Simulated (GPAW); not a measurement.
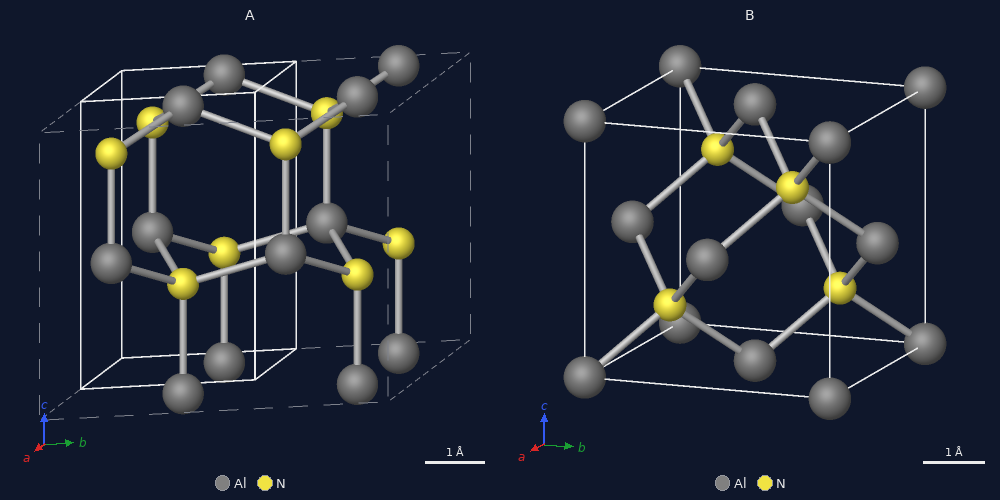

Two structures of AlN, each relaxed (cell and atoms) at zero pressure; conventional cells in solid outline, small ones repeated, each panel with its own scale. Alike in all runs: GPAW 26.7.0; functional PBEsol; dispersion D3; potentials PAW data sets generated in the run's folder for this functional; cutoff 800 eV; occupations fermi-dirac, width 0.05 eV; no spin polarisation; no spin-orbit coupling.

**Name the structure in each panel.**

A: wurtzite, P6₃mc; B: zinc blende type, F-43m.

**Rank them by energy, lowest first.**

A, then B (+19 meV/atom), static energies at zero smearing.

**Collect the results in a table.**

| panel | space group | E − E(lowest) (meV/atom) | volume (Å³/atom) | gap (eV) |
| --- | --- | --- | --- | --- |
| A | P6₃mc | 0 | 10.4 | 4.18 |
| B | F-43m | 19 | 10.4 | 3.18 |

The starts are database entries or structure types tried for this composition, and the most stable form need not be among them. Approximate functionals can misorder forms that lie within a few tens of meV/atom, as they do the rutile and anatase forms of TiO₂. Gaps are the least found among the computed k-points; where the band edges lie elsewhere, the true gap is smaller, at times by an eV.

Caveat: the grids may change between steps; semilocal functionals give gaps below the measured ones.

Cost: of two timed runs behind this (PBEsol+D3 cell relaxation; inputs of 2 to 4 atoms), the shorter took 14 s of wall time and the longer 58 s, on one thread of Arm Neoverse V2 or Intel Xeon 6975P-C (Granite Rapids). The hosts were shared with other jobs, which can slow a run.
